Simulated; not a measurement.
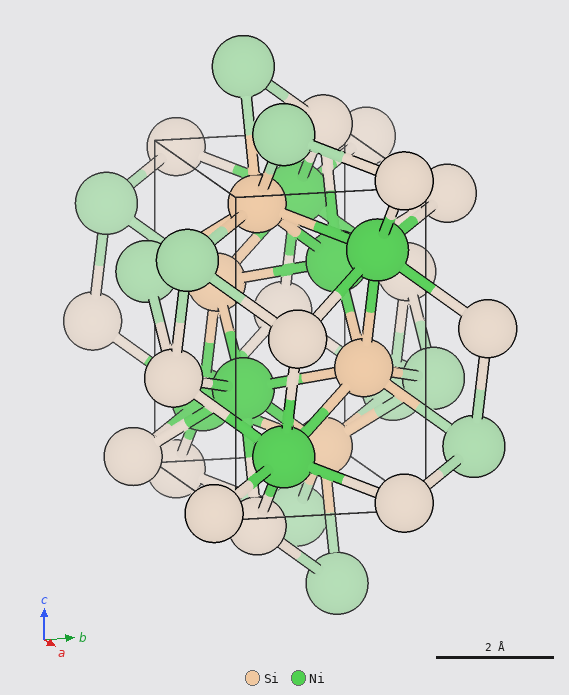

A ball-and-stick rendering, viewed slightly off an axis. One conventional unit cell is framed, with atoms on its boundary repeated. Atoms just outside the outline that bond to atoms inside are added, in fainter colours.

Characterise what is shown.

The solid is SiNi. Space group: Pnma (No. 62). Lattice: primitive orthorhombic. It has 8 atoms to the cell (4 Si, 4 Ni). Si is coordinated by six Ni at about 2.3 to 2.4 Å. About every Ni there are six Si at about 2.3 to 2.4 Å. Not all metal-metal contacts are counted. The bonds build a three-dimensional framework.

Its origin is a measured structure from the Crystallography Open Database. A relaxation with DFT PBE, scalar-relativistic, plane waves, PAW gave the geometry drawn.

Time and hardware: a run of the PBE cell relaxation behind this (8 atoms in its input) took 2.1 min (wall time) on 2 threads of Arm Neoverse V2, with a peak memory of 0.7 GiB. The host was shared, and the program was a development build.
